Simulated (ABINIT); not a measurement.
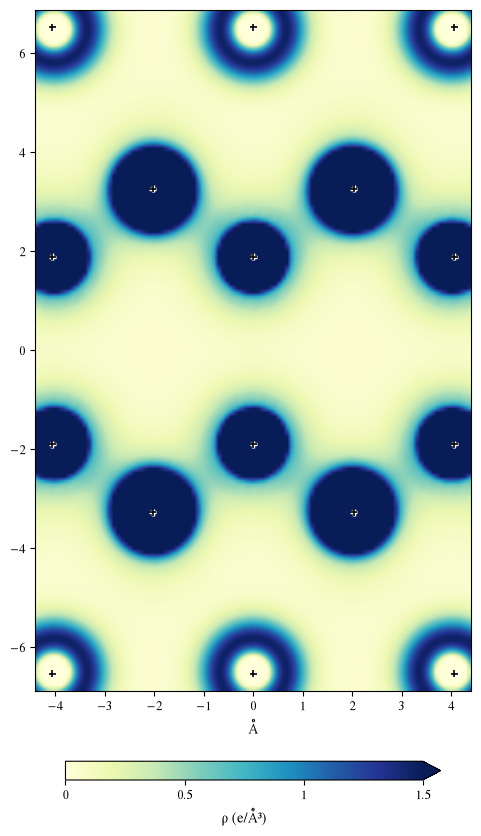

The valence electron density on a plane through atoms (crosses mark nuclei in the plane).

Method: Kohn-Sham DFT of a periodic cell, PBEsol, JTH PAW PBE v2.0 in ABINIT.

Candidates:
A. ScAs, a = 5.46 Å, b = 5.46 Å, c = 5.46 Å, α = 90.00°, β = 90.00°, γ = 90.00°. Space group Fm-3m; computed pressure about −3 GPa in this cell.
B. BaAs2Rh2, a = 4.06 Å, b = 4.06 Å, c = 13.06 Å, α = 90.00°, β = 90.00°, γ = 90.00°. Space group I4/mmm; a structure from a database of computed crystals, not necessarily the ambient phase; computed pressure about −3 GPa in this cell.

Q: Which system is this?

A: Candidate B: BaAs2Rh2 on the (100) plane of the conventional cell, which holds Ba, Rh and As. As–Rh (2.45 Å): ρ at the midpoint is about 0.54 e/Å³.

Cost: of two timed runs behind this (PBEsol single point; inputs of 2 to 5 atoms), the shorter took 17 s of wall time and the longer 3.8 min, on one thread of Arm Neoverse V1. Launch command: `abinit run.abi > log 2>&1`. The hosts were shared with other jobs.
